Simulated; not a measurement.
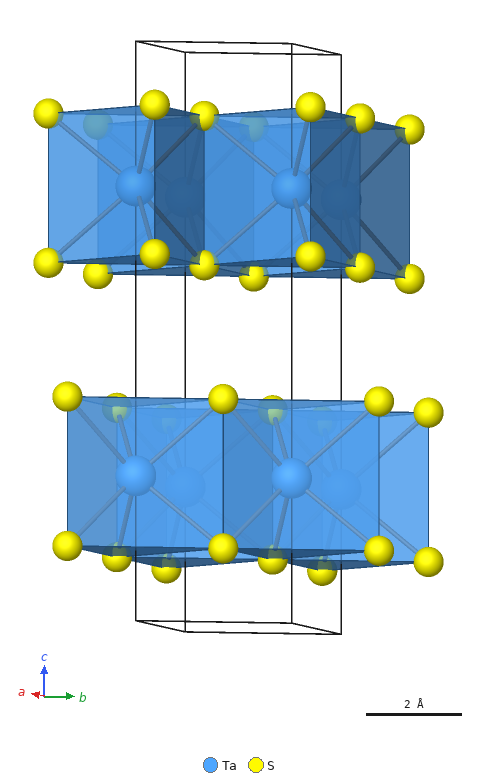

*The structure (polyhedral view of the cell of the calculation, seen at an oblique angle; polyhedra are completed across the faces of the cell).*

# TaS$_{2}$: field-gradient calculation

TaS$_{2}$ (6 atoms in the cell), computed with DFT, PBE, all-electron PAW with datasets made for the crystal, scalar-relativistic, no spin polarisation.

The structure derives from an entry of the Crystallography Open Database. Its volume is 1.04 times that of the source entry. It belongs to a series of runs on one base structure; here: volume scaled by 1.04, crystal datasets. Figures and captions count atoms from 1; the log counts them from 0 in places.

## The program's output
```
hamiltonian.pseudopotentials.datasets: crystal makes datasets for this crystal and solves the spheres of its atoms anew in each pass: cutoff 400.0 eV, the density's 1600.0 eV; recipe 0fe62d30a94e.33, for an error of 0.50 meV an atom under PBE, 3.0 meV for the cell; an energy difference from a run of another recipe may be off by several times the error for the cell, under r2SCAN by more, where some 0.1 meV an atom stays at smaller errors; S in spheres of 1.122 Å, 6 of its electrons in bands; Ta in spheres of 1.376 Å, 27 of its electrons in bands
band count auto-derived: 51 (N_el = 78.0; filled up to band 39; 47 by the electrons, moments and atoms)
Ta: output.efg is read without spin–orbit coupling, which moves field gradients at and beside such atoms by some per cent and up to a factor of two; PAW files take it under magnetization.noncollinear and magnetization.spin_orbit
Engine: dft, x86_64-unknown-linux-gnu
Pseudopotentials: kind: all_electron
Pseudopotential: Ta, paw, valence charge 27, recommended cutoff 400 eV (normal), crystal/all_electron/pbe/scalar/gaussian/Ta, Koelling and Harmon's equation, gaussian nucleus
Pseudopotential: S, paw, valence charge 6, recommended cutoff 400 eV (normal), crystal/all_electron/pbe/scalar/gaussian/S, Koelling and Harmon's equation, gaussian nucleus
Functional definition: PBE
  parameter kappa = 0.804
  parameter beta = 0.06672455060314922
  exchange = pbe_x(kappa = kappa, mu = beta*pi^2/3)
  correlation = pbe_c(beta = beta)
Crystal: 6 atoms, lattice volume = 119.659 Å³
Basis set: ecut = 400 eV, 2199 PW (Γ), exchange–correlation on 48×48×160 points (8 copies of the dense FFT grid, shifted against one another)
Bands: 51, of which v1, the nominal top of the filled ones, is band 39 counted from 1 (38 counted from 0)
Symmetry: 24 space group operations
Space group: P63/mmc (ITA 194), of the structure as read, at distance tolerance 4.9e-5 Å
k-points: 16 of 98
Non-local potential: Ta, projectors of the file, l = 0: 2, l = 1: 2, l = 2: 1, l = 3: 2
Non-local potential: S, projectors of the file, l = 0: 1, l = 1: 1, l = 2: 2
PAW form: soft (Blöchl's): semilocal exchange-correlation on the pseudo side does not see the compensation charge
PAW one-centre angular grid: Ta, 590 points (default); XC on its mesh's 1823 points in the sphere
PAW one-centre angular grid: S, 110 points (default); XC on its mesh's 1921 points in the sphere
Initial density: superposition of atomic densities (neutral atoms: chi_scale 0, normalization atom)
Initial wavefunctions: pseudopotential atomic-orbital guess
Functional: x = pbe(κ = 0.804, μ = 0.2195149727645171), c = pbe(β = 0.06672455060314922)
iter 1 solved again at ethr=1.74e-2 eV; its pass at ethr=1.00e-1 eV (dr2=1.36e1 eV) is discarded
SCF iter   1: F=—  HF=-892598.502545 eV  |F-HF|=—  |Δ(HF+E_count)|=         —  Δρ=7.62e-2  dr2=1.30e1  ethr=1.74e-2  ⟨swp⟩=2.4  Hψ=4083  notcnv=0
preconditioner: auto → LDOS  [metal: Δε(μ)=0.029 eV  Ē_g=15.801 eV  σ=0.010 eV  W_gap=0.46  n_scr=38 (ndim 8)  ℏωp=26.7 eV  f_vac=0.020  D(μ)=4.79/eV (n_scr^D=52)  β→1.0]
SCF iter   2: F=—  HF=-892595.434674 eV  |F-HF|=—  |Δ(HF+E_count)|=    3.07e0  Δρ=4.31e-2  dr2=2.22e0  ethr=1.66e-2  ⟨swp⟩=3.5  Hψ=2087  notcnv=0
SCF iter   3: F=—  HF=-892595.343330 eV  |F-HF|=—  |Δ(HF+E_count)|=   9.13e-2  Δρ=1.77e-2  dr2=6.13e-1  ethr=2.85e-3  ⟨swp⟩=3.7  Hψ=2105  notcnv=0  defer=1
SCF iter   4: F=—  HF=-892595.208785 eV  |F-HF|=—  |Δ(HF+E_count)|=   1.35e-1  Δρ=5.73e-3  dr2=6.34e-2  ethr=7.86e-4  ⟨swp⟩=3.2  Hψ=2110  notcnv=0  defer=3
SCF iter   5: F=—  HF=-892595.193105 eV  |F-HF|=—  |Δ(HF+E_count)|=   1.57e-2  Δρ=2.03e-3  dr2=7.91e-3  ethr=8.13e-5  ⟨swp⟩=3.7  Hψ=1908  notcnv=0  defer=4
iter 6 solved again at ethr=4.77e-7 eV; its pass at ethr=1.01e-5 eV (dr2=3.72e-4 eV) is discarded
SCF iter   6: F=—  HF=-892595.198358 eV  |F-HF|=—  |Δ(HF+E_count)|=   5.25e-3  Δρ=5.20e-4  dr2=3.66e-4  ethr=4.77e-7  ⟨swp⟩=3.2  Hψ=3941  notcnv=0  defer=3
SCF iter   7: F=—  HF=-892595.198382 eV  |F-HF|=—  |Δ(HF+E_count)|=   2.45e-5  Δρ=2.48e-4  dr2=8.29e-5  ethr=4.69e-7  ⟨swp⟩=2.2  Hψ=1446  notcnv=0  defer=3
SCF iter   8: F=—  HF=-892595.198434 eV  |F-HF|=—  |Δ(HF+E_count)|=   5.13e-5  Δρ=5.21e-5  dr2=4.18e-6  ethr=1.06e-7  ⟨swp⟩=3.2  Hψ=1577  notcnv=0  defer=3
SCF iter   9: F=—  HF=-892595.198434 eV  |F-HF|=—  |Δ(HF+E_count)|=   5.77e-7  Δρ=1.52e-5  dr2=1.88e-7  ethr=5.36e-9  ⟨swp⟩=3.1  Hψ=1542  notcnv=0  defer=2
SCF iter  10: F=-892595.198434 eV  HF=-892595.198434 eV  |F-HF|=1.98e-9  |Δ(HF+E_count)|=   1.04e-7  Δρ=2.17e-6  dr2=6.44e-9  ethr=2.41e-10  ⟨swp⟩=3.2  Hψ=1682  notcnv=0  defer=3
SCF 1 converged in 10 iterations: F = -892595.198436 eV  dr2 = 6.44e-9
  Residual-converged pass: ⟨swp⟩=3.1  Hψ=1606  notcnv=0  max |occ|·‖R‖ = 6.6e-6 eV (tolerance 6.7e-6 eV)  dr2=6.73e-9  dr2_onsite=2.29e-9  max |Δocc| = 4.9e-11
  greatest PAW one-centre occupation: 1.001 electrons in one spin orbital (limit 2), on the Ta atom at site 1 (counted from 0), in its partial waves of l = 3
```

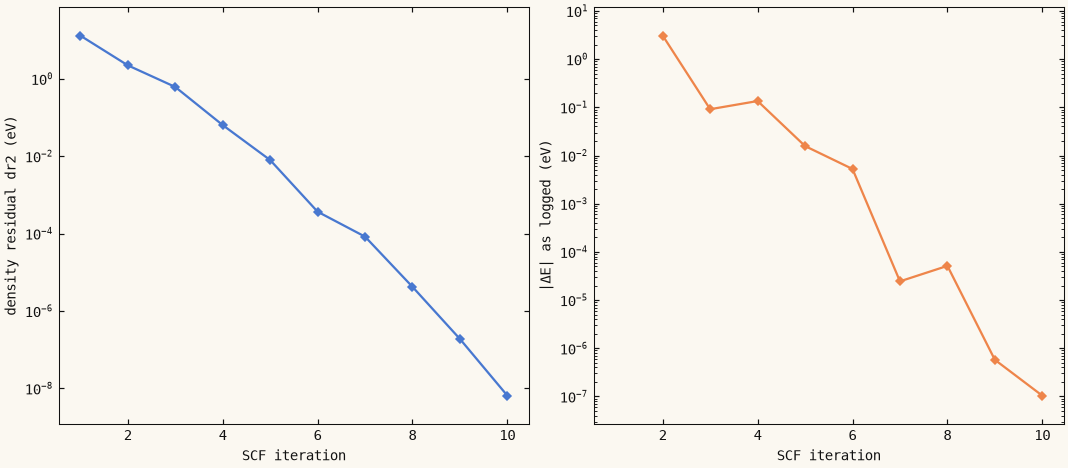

*Convergence of the self-consistent field: density residual dr2 and size of the energy change against the SCF iteration.*

The residual falls at every step.

```
SCF converged after 10 iterations
Free energy (F): -892595.198436 eV
Harris-Foulkes:  -892595.198436 eV  (|F-HF|=1.98e-9)
Internal energy: -892595.196956 eV  (E = F + TS)
E sigma→0 (E₀):  -892595.197696 eV
Entropy (-TS):   -0.001480 eV (-0.247 meV/atom)
Past the cutoff: the bands carry plane waves up to 1.75 times it, of which those up to 1.5 times it add -0.000462 eV an atom, each by itself; the spheres take 0.000320 eV an atom off the energy for waves past 1.75 times it
By the cutoff:   a pressure is off by up to 0.007 GPa (1.2 times the spheres' own share and the shells' term, over an atom's volume, and 0.004 GPa: a bound that held against runs at twice the plane waves)
Past the cutoffs: a stress includes 0.0003 GPa for waves and charges beyond them, in addition to the slope of what the spheres take
In the spheres:  the bands' charges fall short by 5.9e-7 e at most (sound up to 1e-3)
Fermi energy:    11.616296 eV
--- Per-component energies (eV) ---
  E_band       = -511.046368
  E_kinetic    = 970.887408
  E_local      = -15315.018798  (includes V_loc(G=0)·N_el)
  E_nonlocal   = -5518.252898
  E_hartree    = 7504.008410
  E_xc         = -470.894609
  E_vxc        = -610.360099  (∫ρ·V_xc dr)
  E_paw        = -909637.773011  (= ΣΔE_a)
  E_vpaw       = -33308.941067  (= ΣTr[D̂ρ^β])
  E_ewald      = -8390.769995
  E_smearing   = -0.001480  (= −TS)
  E_closure    = 38262.616539  (closes the sum)
  Σ components = -892595.198436   (vs F -892595.198436, Δ=0.00e0)
  The terms above E_closure are by the made datasets' own strengths, without shells solved beside the bands.
--- Forces (eV/Å), atoms counted from 1 ---
  atom   1  Ta    -0.00000000     0.00000000     0.00000000
  atom   2  Ta     0.00000000    -0.00000000    -0.00000000
  atom   3  S      0.00000000     0.00000000     0.45743290
  atom   4  S      0.00000000    -0.00000000     0.45743290
  atom   5  S     -0.00000000     0.00000000    -0.45743290
  atom   6  S     -0.00000000    -0.00000000    -0.45743290
  max |Σ_I F_I| component: 5.55e-17 eV/Å
--- Stress (GPa, compression-positive) ---
       -2.127891       0.000000      -0.000000
        0.000000      -2.127891      -0.000000
       -0.000000      -0.000000      -1.649138
  P = ⅓ Tr σ = -1.9683 GPa (-19.683 kbar)
--- PAW observables at the nuclei: V_zz in 10²¹ V/m², potentials from the cell's mean, atoms counted from 1 ---
  atom   1  Ta V_zz =   -15.417059   η = 0.0000   by run symmetry: allowed
            electrostatic potential = -14487.281392 V   contact ρ = 8150589.596928 e/Å³
  atom   2  Ta V_zz =   -15.417059   η = 0.0000   by run symmetry: allowed
            electrostatic potential = -14487.281392 V   contact ρ = 8150589.596928 e/Å³
  atom   3  S  V_zz =    -3.375622   η = 0.0000   by run symmetry: allowed
            electrostatic potential = -1636.807519 V   contact ρ = 19787.906723 e/Å³
  atom   4  S  V_zz =    -3.375622   η = 0.0000   by run symmetry: allowed
            electrostatic potential = -1636.807519 V   contact ρ = 19787.906723 e/Å³
  atom   5  S  V_zz =    -3.375622   η = 0.0000   by run symmetry: allowed
            electrostatic potential = -1636.807519 V   contact ρ = 19787.906723 e/Å³
  atom   6  S  V_zz =    -3.375622   η = 0.0000   by run symmetry: allowed
            electrostatic potential = -1636.807519 V   contact ρ = 19787.906723 e/Å³
--- Band table (eV; the first three rows and the last of 16) ---
  k-point 0: bands = ["-56.4204", "-56.4204", "-22.9198", "-22.9198", "-22.8172", "-22.8172", "-22.8172", "-22.8172", "-8.2973", "-8.2973", "-8.2700", "-8.2700", "-8.2667", "-8.2667", "-8.2665", "-8.2665", "-8.2665", "-8.2665", "-8.2558", "-8.2558", "-8.2558", "-8.2558", "-2.4186", "-2.1623", "-1.0574", "-0.6027", "5.5674", "6.6970", "9.1170", "9.2322", "9.2322", "9.2711", "9.2711", "10.3102", "10.3102", "10.3470", "10.3470", "11.3508", "12.2674", "13.2090", "14.6958", "14.6958", "14.7824", "14.7824", "14.8910", "14.8910"]
  k-point 1: bands = ["-56.4204", "-56.4204", "-22.9198", "-22.9198", "-22.8172", "-22.8172", "-22.8172", "-22.8172", "-8.2973", "-8.2973", "-8.2700", "-8.2700", "-8.2667", "-8.2667", "-8.2665", "-8.2665", "-8.2665", "-8.2665", "-8.2558", "-8.2558", "-8.2558", "-8.2558", "-2.3075", "-2.3075", "-0.8166", "-0.8166", "6.0417", "6.0417", "9.2512", "9.2512", "9.2512", "9.2512", "10.1321", "10.1321", "10.3291", "10.3291", "10.3291", "10.3291", "12.9334", "12.9334", "14.7218", "14.7218", "14.7218", "14.7218", "14.9098", "14.9098"]
  k-point 2: bands = ["-56.4182", "-56.4182", "-22.9101", "-22.9100", "-22.8696", "-22.8696", "-22.8293", "-22.8293", "-8.2941", "-8.2941", "-8.2732", "-8.2732", "-8.2683", "-8.2683", "-8.2651", "-8.2651", "-8.2641", "-8.2641", "-8.2575", "-8.2575", "-8.2562", "-8.2562", "-2.1514", "-1.9000", "-0.9529", "-0.5369", "5.9030", "7.0109", "8.4518", "8.5254", "8.7050", "9.4502", "9.5128", "9.6125", "9.8872", "9.9740", "10.2113", "11.2764", "12.0976", "12.5231", "14.3745", "14.5929", "14.7380", "14.8102", "14.9576", "15.0644"]
  k-point 15: bands = ["-56.4073", "-56.4073", "-23.0385", "-23.0385", "-22.9624", "-22.9624", "-22.8634", "-22.8634", "-8.2881", "-8.2881", "-8.2786", "-8.2786", "-8.2685", "-8.2685", "-8.2628", "-8.2628", "-8.2612", "-8.2612", "-8.2604", "-8.2604", "-8.2570", "-8.2570", "-0.5068", "-0.5068", "-0.2346", "-0.2346", "6.7571", "6.7571", "6.8671", "6.8671", "7.9568", "7.9568", "8.3432", "8.3432", "8.8416", "8.8416", "9.9394", "9.9394", "12.0622", "12.0622", "14.3008", "14.3008", "15.5116", "15.5116", "16.2697", "16.2697"]
```

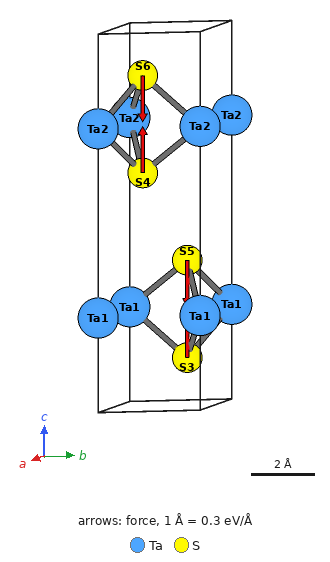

*Forces on the atoms as red arrows (ball-and-stick view of the cell of the calculation, seen slightly off an axis; atoms are numbered from 1 in the order of the input).*

The largest act on all 4 S atoms (0.46 eV/Å). The geometry is not a stationary point of this energy.

This output came from the following input.

## Input
```yaml
crystal:
  lattice:
    - [3.3576110592, 0.0, 0.0]
    - [-1.6788055296, 2.9077764733, 0.0]
    - [0.0, 0.0, 12.256189308]
  atoms:
    - { symbol: Ta, position: [0.0, 0.0, 0.25] }
    - { symbol: Ta, position: [0.0, 0.0, 0.75] }
    - { symbol: S, position: [0.3333333333, 0.6666666667, 0.1212] }
    - { symbol: S, position: [0.6666666667, 0.3333333333, 0.6212] }
    - { symbol: S, position: [0.3333333333, 0.6666666667, 0.3788] }
    - { symbol: S, position: [0.6666666667, 0.3333333333, 0.8788] }
kpoints:
  mp_grid: { grid: [7, 7, 2] }
scf:
  occupations: { method: fermi_dirac, width: 0.01 }
hamiltonian:
  xc: pbe
  pseudopotentials: { kind: all_electron, datasets: crystal }
output:
  forces: true
  stress: true
  eigenvalues: true
  efg: { contact_densities: true }
```

Run as:
```bash
dft run input.yaml --threads 2 --pin off --max-ram 8192MiB --backend cpu --events-out ev --progress --plain --runs-dir out
```

## Results in brief

| quantity | value |
| --- | --- |
| outcome | converged |
| space group (tolerance 0.01 Å) | P6₃/mmc (194) |
| electrons in bands (core shells apart) | 78 |
| free energy | −892595.1984 eV |
| Fermi energy | 11.616 eV |
| pressure | −1.97 GPa |
| field gradient V_zz (10²¹ V/m²) | Ta −15.42, Ta −15.42, S −3.38, S −3.38, S −3.38, S −3.38 |
| largest force (length of the vector) | 0.457 eV/Å |
| hardware | 2 threads of Intel Xeon (Granite Rapids), 64 GiB of memory available, shared host |
| wall time | 11 s (CPU time 20 s) |
| peak memory | 0.91 GiB |

## Remarks

Warnings of the run: the field gradients leave out spin–orbit coupling. Spin–orbit coupling is left out, which matters for Ta.
